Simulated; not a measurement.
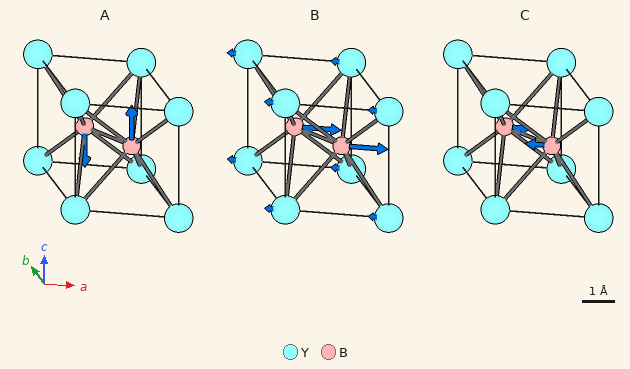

Modes of crystalline YB$_{2}$, space group P6/mmm (No. 191), at the zone centre (one member of each degenerate set). Displacements are drawn as blue arrows; their common scale and sign are arbitrary. The picture is a ball-and-stick view of the cell of the calculation, seen from a free direction.

These are results of DFT PBE, scalar-relativistic, plane waves, PAW, not measurements.

The frequencies depend somewhat on the k-mesh and the smearing.

**Give the symmetry species and the selection rules of each.**

A is B₁g, silent by symmetry (neither infrared- nor Raman-active) (586 cm⁻¹). B is E₁u, infrared-active by symmetry (344 cm⁻¹). C is E₂g, Raman-active by symmetry (607 cm⁻¹). The crystal has a centre of inversion, so no mode is both. In a metal the free carriers screen the infrared response.

Cost: the PBE phonon run behind this took 3.8 min on 2 threads of Intel Xeon Platinum 8259CL (Skylake/Cascade Lake), with a peak memory of 0.98 GiB. The host was shared, so the time is rough. The program was a development build.
